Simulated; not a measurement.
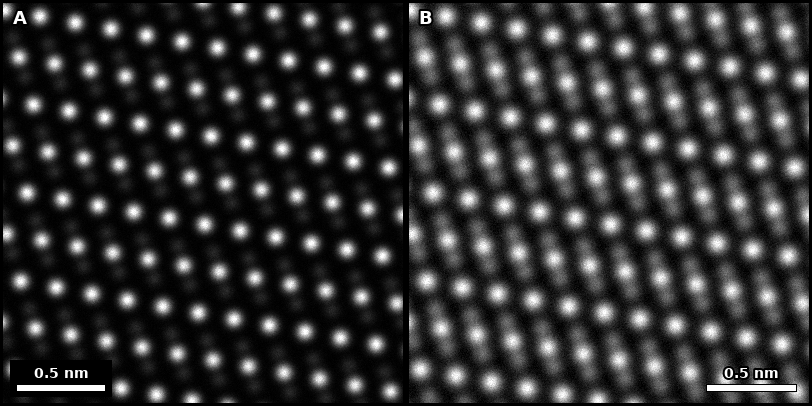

Two simulated images of the same area of CsICl2 (R-3m, No. 166) along [101], with a probe of 0.72 Å. One is incoherent Z contrast (Z^1.7 per atom), the other the projected potential of neutral atoms blurred by the probe (iDPC-like, thin sample). Brightness is counted from the darkest point of the image. Shot noise was added. Structure used: coordinates from a relaxation at fixed volume with the program, DFT PBE, scalar-relativistic, plane waves, PAW.

### Which panel is which, and how can one tell?

A is the Z-contrast image and B the potential image. The columns of 1 Cl per repeat reach about 14 % of the brightest peak (1 Cs) in A but about 40 % in B, mainly since the potential grows much more slowly with atomic number.

Cost: the PBE fixed-volume relaxation behind this (4 atoms in its input) took 16 s of wall time on one thread of Intel Xeon 6975P-C (Granite Rapids). The host was shared, so the time is rough. The program was a development build.
